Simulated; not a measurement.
```
CELL_PARAMETERS angstrom
4.87700 0.00000 0.00000
0.00000 4.87700 0.00000
0.00000 0.00000 4.87700
ATOMIC_POSITIONS crystal
Y 0.00000 0.00000 0.00000
Y 0.50000 0.50000 0.00000
Y 0.50000 0.00000 0.50000
Y 0.00000 0.50000 0.50000
N 0.50000 0.00000 0.00000
N 0.00000 0.50000 0.00000
N 0.00000 0.00000 0.50000
N 0.50000 0.50000 0.50000
```

Space group Fm-3m.

Method: Kohn-Sham DFT of a periodic cell, HSE03, spin-orbit coupling, NC.

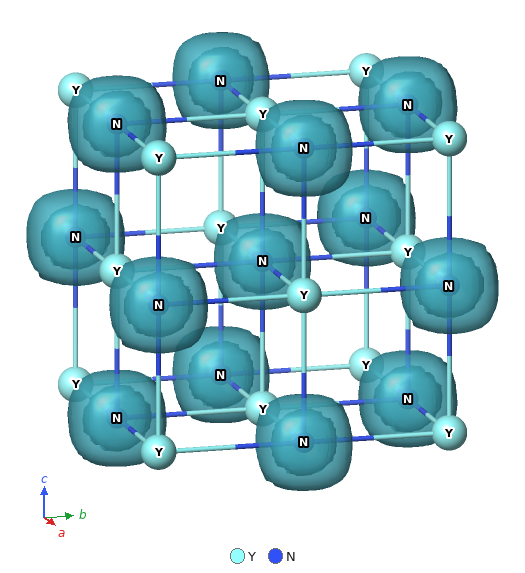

YN. Isosurface of the electron localisation function at 0.8 (cyan), seen slightly off an axis. Only the valence region is drawn (cores and ρ < 0.01 e/Å³ removed). Sticks mark near contacts.

In a pseudopotential calculation such maps are meaningful between the atoms, not at the nuclei.

Question: What do the ELF domains correspond to?

Answer: At this value the surface marks out four regions wrapped around N (the valence shell of each), counted in one cell of 8 atoms. Any copies at cell faces, edges or corners count once.

Values along some short contacts:
Y–N (2.44 Å): the ELF peaks at about 0.85 in the valence shell of N, 0.6 Å from its nucleus, and drops to about 0.15 between the two atoms: an ionic contact with no shared pair.

Question: Does the calculation make it a metal, or give it a gap?

Answer: It is gapped, with a Kohn–Sham gap of 1.0 eV on the k-point mesh, an upper bound to the gap of this method.

The run behind this (2 atoms in its input) took 2.2 min on one thread of Intel Xeon Platinum 8488C (Sapphire Rapids). The command was `dft run input.yaml --threads 1 --pin off --max-ram 2560MiB --backend cpu --events-out ev --progress --plain --runs-dir out`. The host was shared, so the time is rough. The program was a development build.
